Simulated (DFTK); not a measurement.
# Sb (P2_1/m) in DFTK: reference runs

Reference runs on Sb: the cell as given and a disturbed copy.

All numbers are computed with DFTK 0.8.2; they aren't measurements. Logs are shortened: lines on timing, memory, paths and dates and some standing lists are left out, and cuts for length are marked.

## 1. The structure

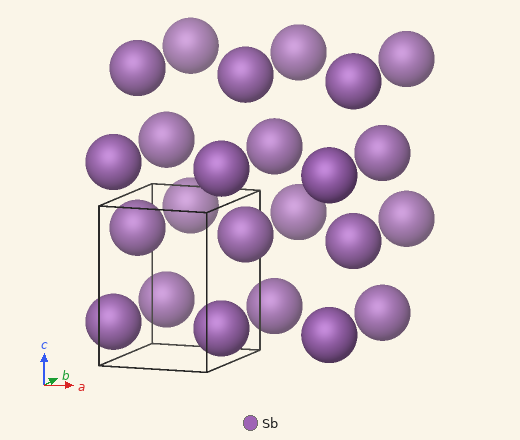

The structure, seen slightly off an axis (antimony purple).

This isn't the form of Sb at room conditions, which is rhombohedral.

## 2. Single point, PBE (atoms moved at random, drawn with an rms of 0.05 Å)

Input file run.jl:

```julia
using DFTK
using PseudoPotentialData
using Unitful, UnitfulAtomic
using LinearAlgebra, Printf
include("save.jl")
disable_threading()

# lattice vectors are the columns
lattice = austrip(1u"Å") * [      3.122402            0.0      -0.038915;
                      0.0       4.347518            0.0;
                      0.0            0.0       4.405852]
symbols   = [:Sb, :Sb]
positions = [[0.012176, 0.261488, 0.242609],
             [1.001542, 0.746485, 0.765354]]
pseudopotentials = PseudoFamily("dojo.nc.sr.pbe.v0_4_1.standard.upf")
elements = Dict(s => ElementPsp(s, pseudopotentials) for s in unique(symbols))
atoms    = [elements[s] for s in symbols]

build_model(lattice, positions; symmetries=true) =
    model_DFT(lattice, atoms, positions;
              functionals=PBE(),
              temperature=austrip(0.05u"eV"),
              smearing=Smearing.FermiDirac(),
              symmetries)
Ecut  = 40.0  # hartree
kgrid = [9, 6, 6]
tol   = 1e-6
to_GPa = ustrip(uconvert(u"GPa", 1u"hartree/bohr^3"))

model = build_model(lattice, positions)
basis = PlaneWaveBasis(model; Ecut, kgrid)
display(basis)
scfres = self_consistent_field(basis;
                               tol,
                               nbandsalg=AdaptiveBands(model; n_bands_converge=20))
display(scfres.energies)
@printf "Fermi level: %.6f eV\n" ustrip(auconvert(u"eV", something(scfres.εF, NaN)))
forces = compute_forces_cart(scfres)
println("Forces (eV/Å)")
for (s, f) in zip(symbols, forces)
    @printf "%-3s %12.6f %12.6f %12.6f\n" s ustrip.(auconvert.(u"eV/Å", f))...
end
stress = compute_stresses_cart(scfres)
println("Stress (GPa)")
display(round.(stress * to_GPa; digits=4))
println("Levels at the first k-point (eV): ", round.(ustrip.(auconvert.(u"eV", scfres.eigenvalues[1][1:scfres.n_bands_converge])); digits=4))
save_scf!(scfres; forces, stress)
```

Potentials or basis: dojo.nc.sr.pbe.v0_4_1.standard.upf (PBE).

Command:

```console
$ julia --threads=1 run.jl  # save.jl only writes the numbers to a file and isn't shown; printed stress counts tension as positive; times include loading and compiling
```

Output:

```text
PlaneWaveBasis discretization:

    Ecut                 : 40.0 Ha
    fft_size             : (36, 50, 50), 90000 total points
    kgrid                : MonkhorstPack([9, 6, 6])
    num.   red. kpoints  : 324
    num. irred. kpoints  : 324

    Discretized Model(gga_x_pbe+gga_c_pbe, 3D):
        lattice (in Bohr)    : [5.90048   , 0         , -0.0735387]
                               [0         , 8.21562   , 0         ]
                               [0         , 0         , 8.32585   ]
        unit cell volume     : 403.61 Bohr³

        atoms                : Sb₂
        pseudopot. family    : PseudoFamily("dojo.nc.sr.pbe.v0_4_1.standard.upf")

        num. electrons       : 30
        spin polarization    : none
        temperature          : 0.0018375 Ha
        smearing             : DFTK.Smearing.FermiDirac()

        terms                : Kinetic()
                               AtomicLocal()
                               AtomicNonlocal()
                               Ewald(nothing)
                               PspCorrection()
                               Hartree()
                               Xc(gga_x_pbe, gga_c_pbe)
                               Entropy()
n     Energy            log10(ΔE)   log10(Δρ)   Diag   Δtime
---   ---------------   ---------   ---------   ----   ------
  1   -181.9033456227                   -1.29    4.8    91.5s
  2   -181.9050213500       -2.78       -1.71    1.0    37.6s
  3   -181.9052350071       -3.67       -2.04    3.3    60.2s
  4   -181.9052446557       -5.02       -2.59    2.4    44.6s
  5   -181.9052499345       -5.28       -3.14    3.8    61.3s
  6   -181.9052502448       -6.51       -3.24    2.9    61.8s
  7   -181.9052503705       -6.90       -4.49    1.1    37.4s
  8   -181.9052503809       -7.99       -4.74    4.9    90.1s
  9   -181.9052503810      -10.06       -5.49    1.3    44.2s
 10   -181.9052503810      -11.15       -5.66    3.3    63.0s
 11   -181.9052503810      -11.71       -6.01    1.4    40.8s
Energy breakdown (in Ha):
    Kinetic             106.4986903
    AtomicLocal         -142.8657528
    AtomicNonlocal      -38.8801684
    Ewald               -108.7381716
    PspCorrection       3.9626672
    Hartree             43.5988500
    Xc                  -45.4808662
    Entropy             -0.0004989

    total               -181.905250380971
Fermi level: 6.913440 eV
Forces (eV/Å)
Sb     -0.012351    -0.094992     0.076279
Sb      0.012355     0.094999    -0.076272
Stress (GPa)
3×3 StaticArraysCore.SMatrix{3, 3, Float64, 9} with indices SOneTo(3)×SOneTo(3):
 -1.0773  -0.0133  -0.0857
 -0.0133  -0.2628   0.4518
 -0.0857   0.4518  -0.4896
Levels at the first k-point (eV): [-22.4413, -22.4277, -22.3623, -22.34, -22.3033, -22.3005, -22.2604, -22.2579, -22.2574, -22.1819, -5.6059, -0.5189, 3.2164, 3.3533, 8.8402, 9.8843, 10.168, 10.3339, 13.7398, 13.9936]
```

Run time: 18 min. Hardware: 1 thread of Intel Xeon Platinum 8488C (Sapphire Rapids), shared host; peak memory 6.4 GiB.

Results:

```
Free energy            : -4949.8940 eV
Pressure               : 0.6 GPa
Largest force          : 0.122 eV/Å
Band gap on the k mesh : none (metal or under the smearing width)
```

Forces in eV/Å, atoms in the order of the input:
```
Sb  -0.012 -0.095  0.076
Sb   0.012  0.095 -0.076
```

Levels at points of the mesh, in eV from the Fermi level:
| k point | band 11 | band 12 | band 13 | band 14 | band 15 | band 16 | band 17 | band 18 | band 19 | band 20 |
| --- | --- | --- | --- | --- | --- | --- | --- | --- | --- | --- |
| (0.00, 0.00, 0.00) | -12.52 | -7.43 | -3.70 | -3.56 | 1.93 | 2.97 | 3.25 | 3.42 | 6.83 | 7.08 |
| (0.00, -0.50, 0.00) | -10.89 | -10.54 | -1.76 | -1.45 | -0.91 | -0.90 | 4.51 | 4.81 | 8.13 | 8.32 |
| (0.00, 0.00, -0.50) | -11.02 | -10.47 | -1.74 | -1.20 | -0.85 | -0.79 | 4.40 | 4.87 | 7.83 | 8.09 |
| (0.00, -0.50, -0.50) | -10.10 | -10.03 | -5.69 | -5.66 | 4.96 | 5.01 | 5.25 | 5.29 | 9.22 | 9.34 |

Spin-orbit coupling is left out, which matters for the levels of Sb.

## 3. Single point, PBE

run.jl: that of step 2 with these lines changed.

```diff
@@ -12,4 +12,4 @@
 symbols   = [:Sb, :Sb]
-positions = [[0.012176, 0.261488, 0.242609],
-             [1.001542, 0.746485, 0.765354]]
+positions = [[0.011389, 0.25, 0.241166],
+             [0.988611, 0.75, 0.758834]]
 pseudopotentials = PseudoFamily("dojo.nc.sr.pbe.v0_4_1.standard.upf")
```

Potentials or basis: dojo.nc.sr.pbe.v0_4_1.standard.upf (PBE).

Command:

```console
$ julia --threads=1 run.jl  # save.jl only writes the numbers to a file and isn't shown; printed stress counts tension as positive; times include loading and compiling
```

Output:

```text
PlaneWaveBasis discretization:

    Ecut                 : 40.0 Ha
    fft_size             : (36, 50, 50), 90000 total points
    kgrid                : MonkhorstPack([9, 6, 6])
    num.   red. kpoints  : 324
    num. irred. kpoints  : 112

    Discretized Model(gga_x_pbe+gga_c_pbe, 3D):
        lattice (in Bohr)    : [5.90048   , 0         , -0.0735387]
                               [0         , 8.21562   , 0         ]
                               [0         , 0         , 8.32585   ]
        unit cell volume     : 403.61 Bohr³

        atoms                : Sb₂
        pseudopot. family    : PseudoFamily("dojo.nc.sr.pbe.v0_4_1.standard.upf")

        num. electrons       : 30
        spin polarization    : none
        temperature          : 0.0018375 Ha
        smearing             : DFTK.Smearing.FermiDirac()

        terms                : Kinetic()
                               AtomicLocal()
                               AtomicNonlocal()
                               Ewald(nothing)
                               PspCorrection()
                               Hartree()
                               Xc(gga_x_pbe, gga_c_pbe)
                               Entropy()
n     Energy            log10(ΔE)   log10(Δρ)   Diag   Δtime
---   ---------------   ---------   ---------   ----   ------
  1   -181.9034921999                   -1.29    4.9    81.5s
  2   -181.9051630749       -2.78       -1.72    1.0    36.4s
  3   -181.9053820572       -3.66       -2.05    3.3    61.6s
  4   -181.9053922212       -4.99       -2.59    2.4    41.9s
  5   -181.9053979690       -5.24       -3.21    3.9    64.7s
  6   -181.9053982242       -6.59       -3.27    3.0    60.2s
  7   -181.9053983311       -6.97       -4.55    1.0    36.5s
  8   -181.9053983393       -8.08       -5.01    5.0    80.4s
  9   -181.9053983393      -10.81       -5.13    1.9    45.9s
 10   -181.9053983394      -10.80       -5.81    1.0    35.0s
 11   -181.9053983394      -11.52       -6.53    3.8    64.9s
Energy breakdown (in Ha):
    Kinetic             106.4970130
    AtomicLocal         -142.7405870
    AtomicNonlocal      -38.8824362
    Ewald               -108.7994976
    PspCorrection       3.9626672
    Hartree             43.5373525
    Xc                  -45.4794294
    Entropy             -0.0004808

    total               -181.905398339367
Fermi level: 6.916196 eV
Forces (eV/Å)
Sb     -0.028160     0.000000     0.054184
Sb      0.028160    -0.000000    -0.054184
Stress (GPa)
3×3 StaticArraysCore.SMatrix{3, 3, Float64, 9} with indices SOneTo(3)×SOneTo(3):
 -0.6721   0.0     -0.0789
  0.0     -0.1218   0.0
 -0.0789   0.0     -0.3813
Levels at the first k-point (eV): [-22.4391, -22.4293, -22.3629, -22.3431, -22.3037, -22.3028, -22.2621, -22.2616, -22.2601, -22.1856, -5.5931, -0.5284, 3.2196, 3.3516, 8.9349, 9.9003, 10.1265, 10.2606, 13.5913, 13.9821]
```

Run time: 19 min. Hardware: 1 thread of AMD EPYC, shared host; peak memory 3 GiB.

What came out:

```yaml
Free_energy: -4949.8981 eV
Pressure: 0.4 GPa
Largest_force: 0.061 eV/Å
Band_gap_on_the_k_mesh: none (metal or under the smearing width)
```

Forces in eV/Å, atoms in the order of the input:
```
Sb  -0.028  0.000  0.054
Sb   0.028  0.000 -0.054
```

Levels at points of the mesh, in eV from the Fermi level:
| k point | band 13 | band 14 | band 15 | band 16 | band 17 | band 18 |
| --- | --- | --- | --- | --- | --- | --- |
| (0.00, 0.00, 0.00) | -3.70 | -3.56 | 2.02 | 2.98 | 3.21 | 3.34 |
| (0.00, -0.50, 0.00) | -1.55 | -1.55 | -0.97 | -0.97 | 4.66 | 4.66 |
| (0.00, 0.00, -0.50) | -1.65 | -1.13 | -0.99 | -0.85 | 4.45 | 4.82 |
| (0.00, -0.50, -0.50) | -5.69 | -5.69 | 4.99 | 4.99 | 5.25 | 5.25 |

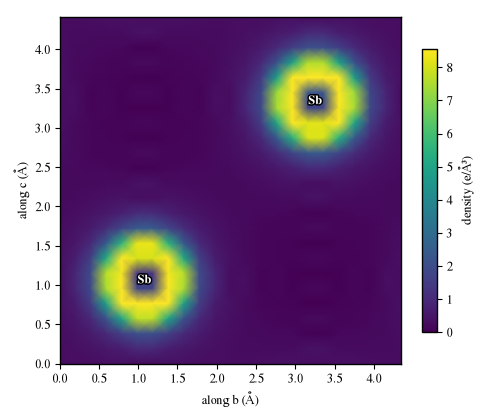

Electron density as the program wrote it (valence pseudo-density) in the bc plane at x = 0.011 (fractional), which holds Sb.

The run has no spin-orbit coupling, so splittings on Sb are missing.
